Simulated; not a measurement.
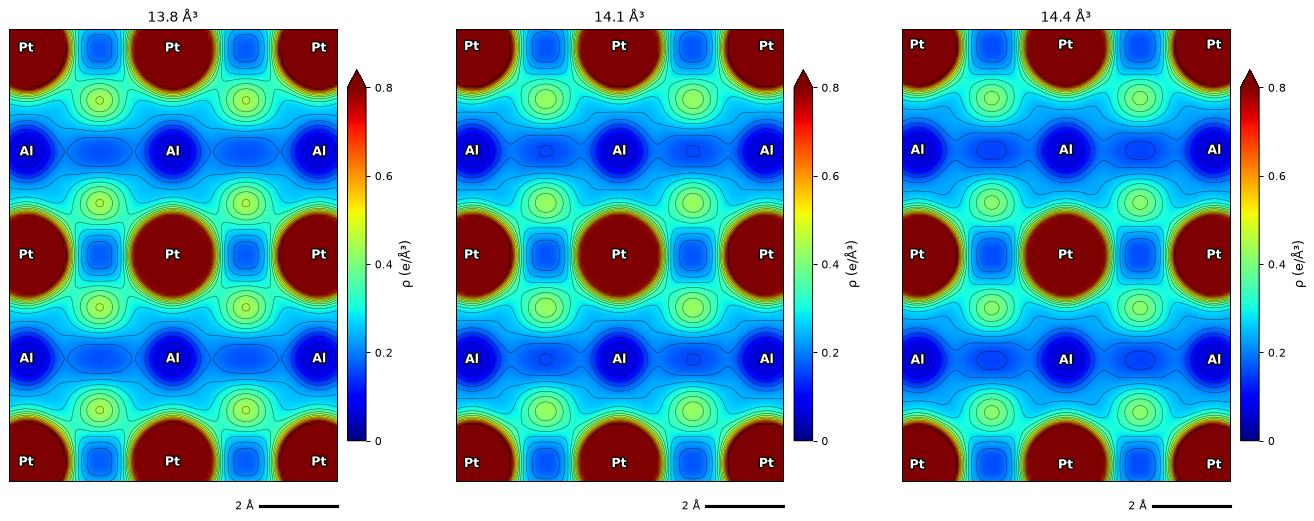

AlPt$_{3}$. The valence electron density of cells scaled evenly to different volumes (given per atom above each panel), on the (101) plane of each (indices in the axes of the cell below), at one length scale and on one colour scale.

A structure from a database of computed crystals, not necessarily the ambient phase.

The calculation used an electronic-structure code, Kohn-Sham DFT of a periodic cell, PBE, built-in PAW.

In a PAW calculation such maps are meaningful between the atoms, not at the nuclei.

The largest cell:

```
Pt Al
1.0
     3.91569    0.00000    0.00000
     0.00000    3.91569    0.00000
     0.00000    0.00000    3.91569
Pt Al
3 1
Direct
  0.50000 0.00000 0.50000
  0.50000 0.50000 0.00000
  0.00000 0.50000 0.50000
  0.00000 0.00000 0.00000
```

| volume (Å³/atom) | Al–Pt contact in the plane (Å) | ρ at its midpoint (e/Å³) | pressure (GPa) | 
| --- | --- | --- | --- |
| 13.83 | 2.694 | 0.341 | 23.6 | 
| 14.13 | 2.713 | 0.330 | 16.8 | 
| 14.42 | 2.732 | 0.320 | 10.7 | 
| 14.72 | 2.751 | ? | ? | 
| 15.01 | 2.769 | 0.300 | 0.6 | 

Q: What values belong in the row with question marks?

A: Over the known rows ln ρ falls by 1.70 per Å of Al–Pt distance (a least-squares line), which gives 0.309 e/Å³ at 2.751 Å; the calculation gives 0.310 e/Å³. For the pressure, a straight line in volume between the neighbouring rows gives 5.6 GPa; the calculation gives 5.4.

Run times: 5 timed runs behind this (PBE single point; inputs of 4 atoms) needed 1.2 to 1.5 s of wall time each (median 1.3 s), on 2 threads of Arm Neoverse V2. Launch command: `dft run input.yaml --threads 2 --pin off --max-ram 5120MiB --backend cpu --events-out ev --progress --plain --runs-dir out`. The hosts were shared, and the program was a development build.
